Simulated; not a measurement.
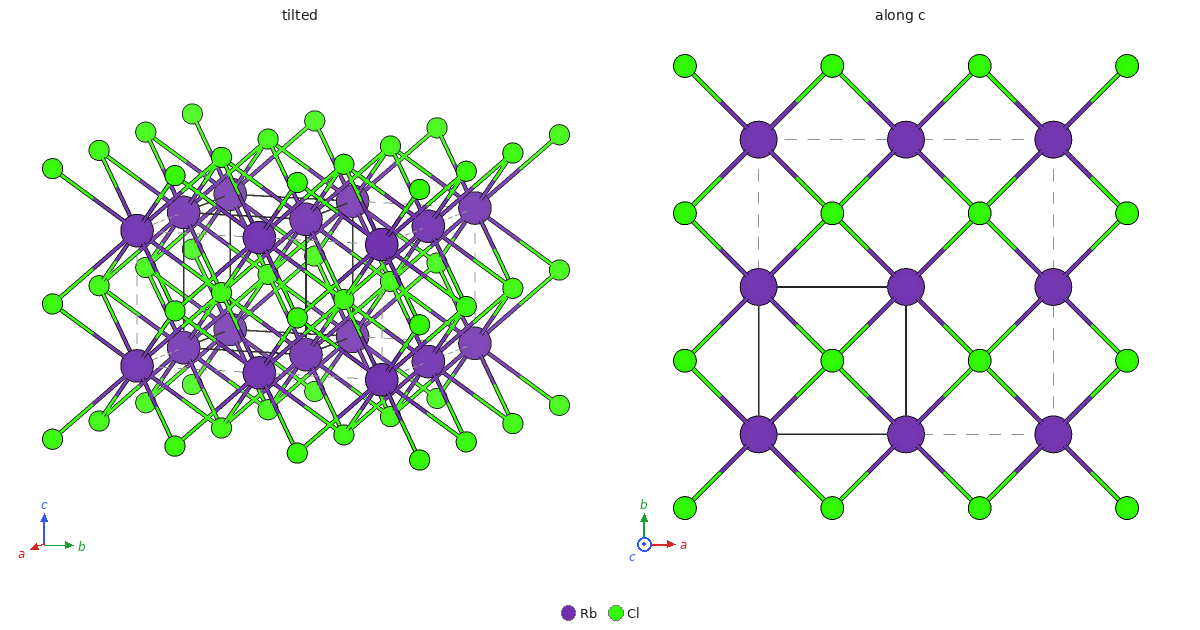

The figure gives a ball-and-stick picture of the atoms, viewed slightly off an axis and along the c axis. The drawing covers 2×2×1 cells, and the solid lines enclose one conventional unit cell. Some neighbours outside the box are added.

RbCl, space group P4/mmm (No. 123), a = 4.00 Å, b = 4.00 Å, c = 4.18 Å, α = 90.00°, β = 90.00°, γ = 90.00°.

Computational set-up: DFT PBE, scalar-relativistic, plane waves, PAW, E_cut = 420 eV, Brillouin-zone sampling on a 6×6×6 mesh, Gaussian smearing of 0.02 eV, no spin polarisation.

Q: Is the electronic structure metallic or gapped?

A: An insulator at this level, with a gap of 4.51 eV on the k-mesh (the true edges may lie between mesh points, so the gap can be somewhat smaller).

Q: State the hydrostatic pressure.

A: The computed pressure is -0.6 GPa (stretched: it would shrink). The stress isn't hydrostatic: its largest component is 1.6 GPa in size.

Its origin is a structure listed in the Materials Project. Later steps of the study changed the cell or its atoms. The program was used for an electronic-structure calculation on it.

The PBE single point behind this (2 atoms in its input) took 0.76 s (wall time) on one thread (processor not recorded). Launch command: `dft run input.yaml --threads 1 --pin off --max-ram 1331MiB --backend cpu --events-out ev --progress --plain --runs-dir out`. The program was a development build.
